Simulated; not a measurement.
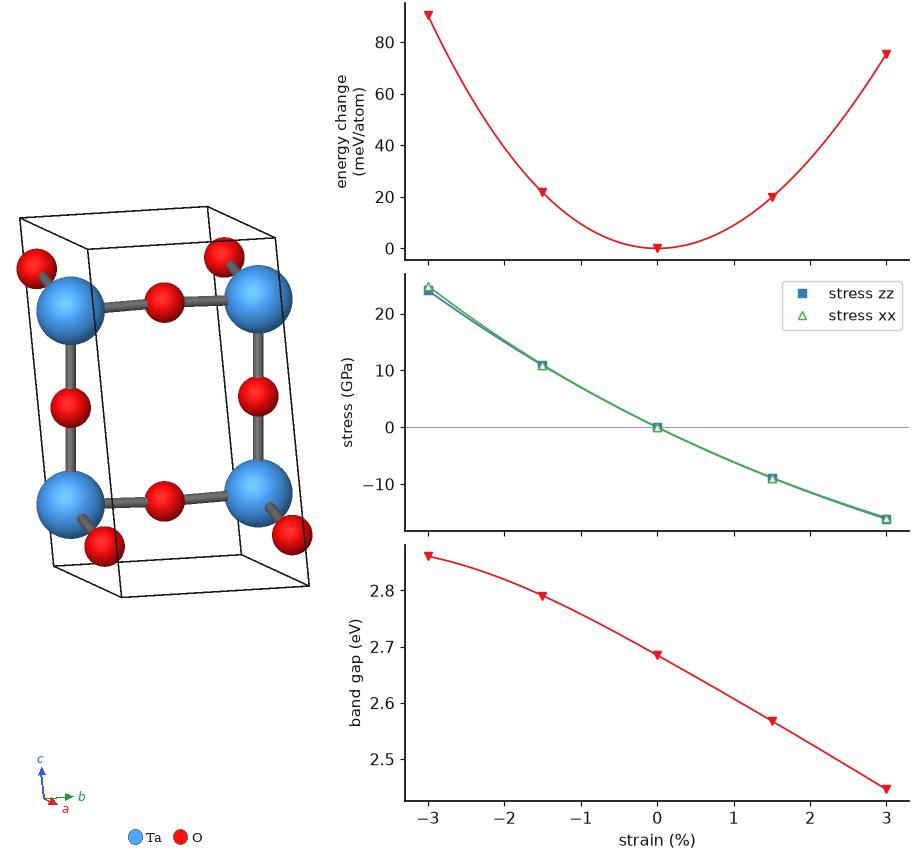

The picture above shows the energy change, stress zz, band gap and stress xx against strain for Ta₂O₅, space group Cmmm (No. 65). The cell is drawn beside the plot.

Cell as given: a = 3.838 Å, b = 3.858 Å, c = 6.794 Å, α = 90.00°, β = 106.42°, γ = 90.00°; 7 atoms.

Method: energy, stress and cell of a relaxed crystal along a series of strains, atoms and what the cell freedom names relaxed within the symmetry; stress is positive in compression; plane waves with PAW datasets, Γ-centred k mesh; energies extrapolated to zero smearing. Level: r2SCAN, no spin polarisation.

- wave cutoff: 500 eV
- k mesh: 6×6×4
- occupations: Gaussian
- smearing width: 0.02 eV
- strain kind: isotropic
- cell freedom: cell held, all vectors scaled

### Is the given structure stable along this path?

Yes: the energy rises on both sides of the starting structure, which is therefore a minimum along this path.

### Read off the course of the stress zz.

It falls from 24.10 GPa at strain −3.0 % to −16.12 GPa at 3.0 %, and changes sign near 0.0 %.

The computed values:

```json
{"strain (%)": "-3.0", "energy change (meV/atom)": "90.49", "stress zz (GPa)": "24.10", "band gap (eV)": "2.861", "stress xx (GPa)": "24.90"}
{"strain (%)": "-1.5", "energy change (meV/atom)": "21.73", "stress zz (GPa)": "10.89", "band gap (eV)": "2.791", "stress xx (GPa)": "11.03"}
{"strain (%)": "0.0", "energy change (meV/atom)": "0.00", "stress zz (GPa)": "0.00", "band gap (eV)": "2.685", "stress xx (GPa)": "0.01"}
{"strain (%)": "1.5", "energy change (meV/atom)": "19.80", "stress zz (GPa)": "-8.90", "band gap (eV)": "2.568", "stress xx (GPa)": "-8.84"}
{"strain (%)": "3.0", "energy change (meV/atom)": "75.57", "stress zz (GPa)": "-16.12", "band gap (eV)": "2.446", "stress xx (GPa)": "-15.91"}
```

Wall times with 7 atoms in the input: r2SCAN single point, 18 s on 2 threads of Arm Neoverse V1; r2SCAN relaxation (4 runs), 37 to 68 s each on 2 threads of virtual AMD Turin (Zen 5). Launch command: `dft run input.yaml --threads 2 --pin off --max-ram 5120MiB --backend cpu --events-out ev --progress --plain --runs-dir out`. Each time covers all that its run computed. The hosts were shared with other jobs. The program was a development build.
